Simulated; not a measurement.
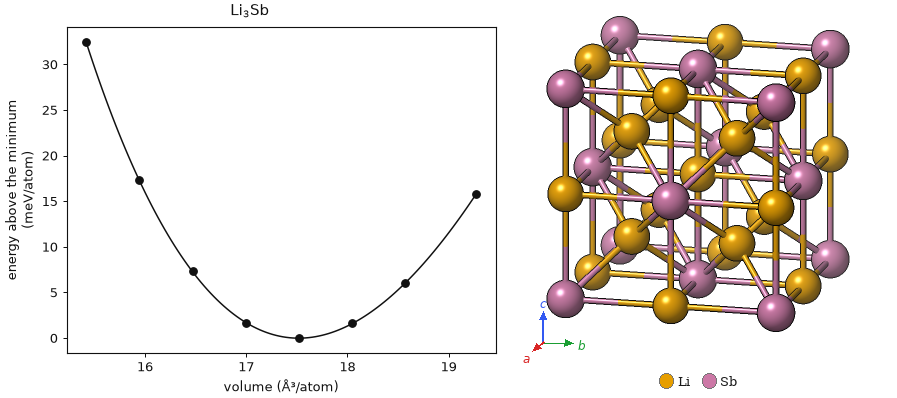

The plot gives the computed energy above the minimum against volume for Li₃Sb, space group Fm-3m (No. 225). The conventional cell is drawn beside the plot.

The given structure:
```yaml
crystal:
  lattice:
    - [0.00000, 3.27229, 3.27229]
    - [3.27229, 0.00000, 3.27229]
    - [3.27229, 3.27229, 0.00000]
  atoms:
    - { symbol: Li, position: [0.25000, 0.25000, 0.25000] }
    - { symbol: Li, position: [0.75000, 0.75000, 0.75000] }
    - { symbol: Li, position: [0.50000, 0.50000, 0.50000] }
    - { symbol: Sb, position: [0.00000, 0.00000, 0.00000] }
```

Computed with an electronic-structure code: third-order Birch-Murnaghan fit to density functional energies at scaled volumes of the given relaxed cell, shape and atoms relaxed at each volume (as far as symmetry leaves them free); energies count from the fitted minimum; plane waves with PAW datasets, Γ-centred k mesh. Level: r2SCAN, no spin polarisation.

```csv
setting,value
wave cutoff,500 eV
k mesh,8×8×8
occupations,Gaussian
smearing width,0.02 eV
```

This calculation gives: equilibrium volume 17.52 Å³/atom and bulk modulus 33.7 GPa.

Now the level changes from r2SCAN to LDA. The second calculation uses wave cutoff 420.0 eV. Predict the effect.

The equilibrium volume falls from 17.52 to 16.24 Å³/atom (−7.3 %) and the bulk modulus rises from 33.7 to 37.0 GPa (+10 %).

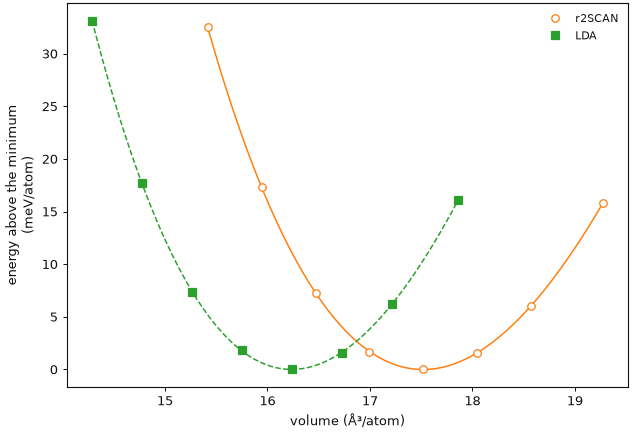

The two results together.

V0 and the bulk modulus come from third-order Birch–Murnaghan fits.

Wall times with 4 atoms in the input, where recorded: r2SCAN single point (7 runs), 4.5 to 6 s each; LDA single point (7 runs), 5.3 to 8.5 s each; LDA cell relaxation, 16 s; r2SCAN cell relaxation, 22 s. They ran on one thread of various AMD EPYC, Arm Neoverse and Intel Xeon processors. This isn't a like-for-like benchmark. The hosts were shared, so the times are rough. The program was a development build.
